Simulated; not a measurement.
Consider AlN.

The calculation's input:

```
crystal:
  lattice:
    - [3.1110021516, 0.0, 0.0]
    - [-1.5555010758, 2.6942068945, 0.1178715516]
    - [0.0, 0.2177875, 4.978]
  atoms:
    - { symbol: Al, position: [0.3333333333, 0.6666666667, 0.0] }
    - { symbol: Al, position: [0.6666666667, 0.3333333333, 0.5] }
    - { symbol: "N", position: [0.3333333333, 0.6666666667, 0.385] }
    - { symbol: "N", position: [0.6666666667, 0.3333333333, 0.885] }
basis:
  ecutwfc: 500
kpoints:
  mp_grid: { grid: [12, 12, 6] }
hamiltonian:
  xc: r2scan
scf:
  occupations: { method: gaussian, width: 0.05 }
output:
  forces: true
  stress: true
  eigenvalues: true
  write_density: true
  write_potential: true
  elf: true
  volumetric_format: npy
```

Launched as:

```sh
dft run input.yaml --threads 1 --pin off --max-ram 2560MiB --backend cpu --events-out ev --progress --plain --runs-dir out
```

Below, planes, directions and counts refer to the conventional cell (a = 5.39 Å, b = 3.11 Å, c = 4.98 Å, α = 90.00°, β = 95.01°, γ = 90.00°).

Space group Cm; changed on purpose from its base cell (strain +0.0875 x Voigt [0, 0, 0, 1, 0, 0], atoms carried along); not relaxed (largest force 0.6 eV/Å).

These are results of DFT r2SCAN, scalar-relativistic, plane waves, PAW, not measurements.

**What can the converged valence pseudo-density and electron localisation function tell about the bonding?**

Al–N (1.92 Å): the density is about 0.66 e/Å³ at the midpoint; the ELF peaks at about 0.90 in the valence shell of N, 0.8 Å from its nucleus, and is about 0.85 at the midpoint.

**Does the calculation make it a metal, or give it a gap?**

It is gapped, with a Kohn–Sham gap of 4.6 eV at the computed k-points, an upper bound to the gap of this method.

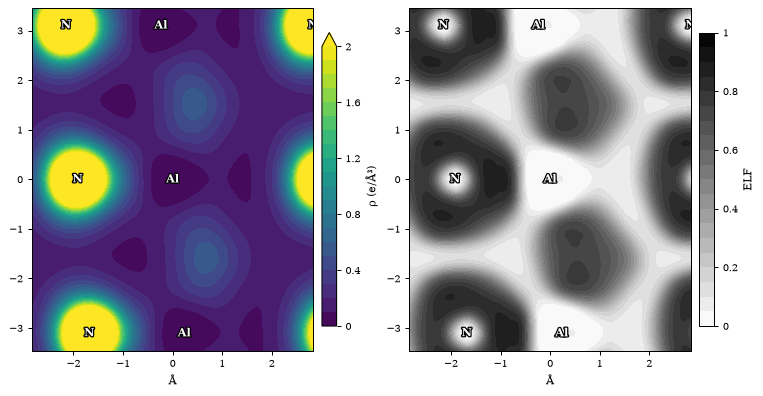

Computed valence pseudo-density and electron localisation function on the (11̄0) plane of the conventional cell, in this order. Atoms just off the plane (Al, 0.9 Å away and N, 0.9 Å away) can leave unmarked features too.

In a PAW calculation such maps are meaningful between the atoms, not at the nuclei.

Timing: the r2SCAN single point behind this (4 atoms in its input) took 24 s of wall time on one thread of AMD EPYC 7R43 (Zen 3), with a peak memory of 0.59 GiB. The host was shared, and the program was a development build.
